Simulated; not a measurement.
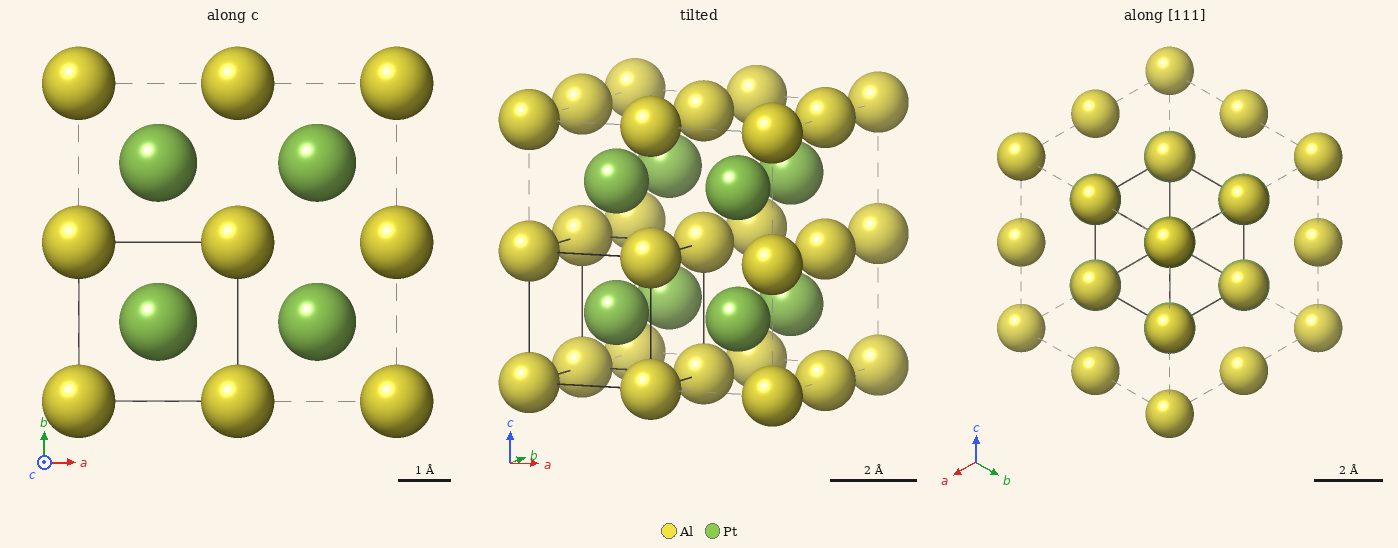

The figure gives a spheres-only picture of the atoms, viewed along the c axis, slightly off an axis and along [111]. 2×2×2 cells are drawn; the solid outline is the conventional unit cell. Cell: a = 3.092 Å, b = 3.092 Å, c = 3.092 Å, α = 90.00°, β = 90.00°, γ = 90.00°.

Its composition is AlPt. Its lattice is primitive cubic, its space group Pm-3m (No. 221). In terms of structure types, this is caesium chloride (CsCl, B2) type. The cell holds 2 atoms (1 Al, 1 Pt), Z = 1. Al is coordinated by eight Pt in a cubic arrangement at about 2.7 Å. The coordination shell of Pt holds eight Al in a cubic arrangement at about 2.7 Å.

Provenance: a structure listed in the Materials Project. Earlier steps of the study may have refined or changed the cell and positions. It was the input of a calculation with the program.

Run time: the PBE single point behind this (2 atoms in its input) needed 11 s on one thread (processor not recorded). The program was a development build.
